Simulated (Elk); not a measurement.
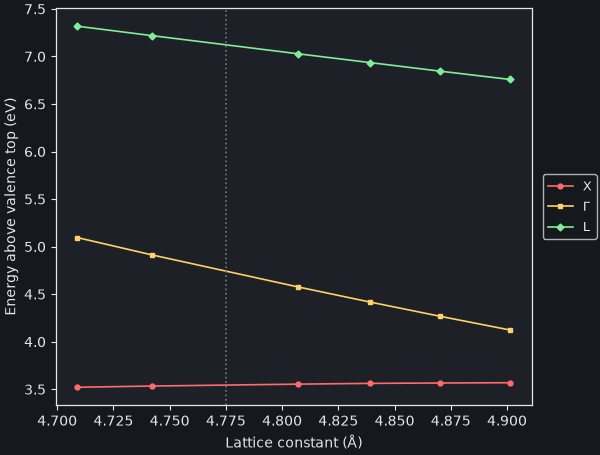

Lowest conduction level at each named k point, counted from the valence-band top at Γ. One run is left out (dotted line).

System: rocksalt CaO, space group Fm-3m (No. 225), 2 atoms in the primitive cell. The cell is scaled uniformly. Level of theory: PBEsol, all-electron APW+lo, no spin polarisation, no spin-orbit coupling, 10×10×10 k mesh, Fermi-Dirac smearing of 0.05 eV; code Elk 11.2.3 (patched build).

```
       cell  X (eV)  Γ (eV)  L (eV)
a = 4.709 Å    3.52    5.09    7.32
a = 4.742 Å    3.53    4.91    7.22
a = 4.807 Å    3.55    4.58    7.03
a = 4.839 Å    3.56    4.42    6.94
a = 4.870 Å    3.57    4.27    6.84
a = 4.901 Å    3.57    4.12    6.76
```

Q: Estimate the values at a = 4.775 Å.

A: Fits through the other points against the logarithm of the volume give 3.54 eV at X, 4.75 eV at Γ and 7.12 eV at L (straight lines). The run itself gives 3.55, 4.74 and 7.12 eV, within 0.01 eV of the estimates.

Q: What are the deformation potentials dE/d ln V?

A: Straight lines against ln V have slopes of +0.4 eV at X, −8.1 eV at Γ and −4.7 eV at L.

Q: Which of these conduction levels is lowest, and does that change?

A: The lowest is the one at X, over the whole range, so among these points the gap stays indirect.

LDA, GGA and most meta-GGA functionals understate gaps. The cell is a database's computed one.

Wall time of the runs with 2 atoms in the input: PBEsol single point, 18 s on 4 threads of Intel Xeon 6975P-C (Granite Rapids); PBEsol equation of state (6 runs), 26 to 31 s each on 4 threads of Arm Neoverse V1. Launch command: `OMP_NUM_THREADS=4 elk`. The times give a sense of scale, and aren't a controlled comparison. The hosts were shared, so the times are rough.
